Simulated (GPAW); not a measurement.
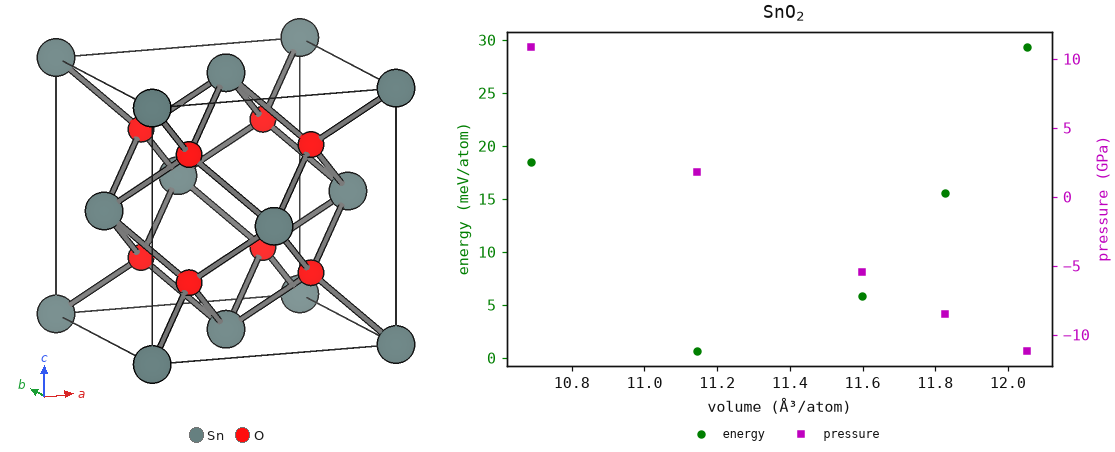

The picture above shows the energy and pressure against volume for SnO₂, space group Fm-3m (No. 225). The conventional cell is drawn beside the plot.

Cell as given: a = 3.640 Å, b = 3.640 Å, c = 3.640 Å, α = 60.00°, β = 60.00°, γ = 60.00°; 3 atoms.

Method: PAW DFT in plane waves, on a grid or in atomic orbitals, no spin polarisation; energies at scaled volumes of the given cell, shape and fractions fixed, counted from the fit's minimum, third-order Birch-Murnaghan fit (GPAW 26.7.0). Level: PBE.

k mesh 9×9×9; occupations Fermi–Dirac; smearing width 0.05 eV; potentials GPAW PAW data sets (gpaw data 1.2.1); wave cutoff 800 eV; program settings basis pw.

The points at volume 10.92 Å³/atom and 11.37 Å³/atom are left out of the plot. What values does the calculation give there?

```csv
volume (Å³/atom),energy (meV/atom),pressure (GPa)
10.92,6.33,6.02
11.37,0.69,-2.05
```

Time and hardware: the PBE equation of state behind this (3 atoms in its input) took 2.8 min of wall time on one thread of Arm Neoverse V2. The host was shared with other jobs.
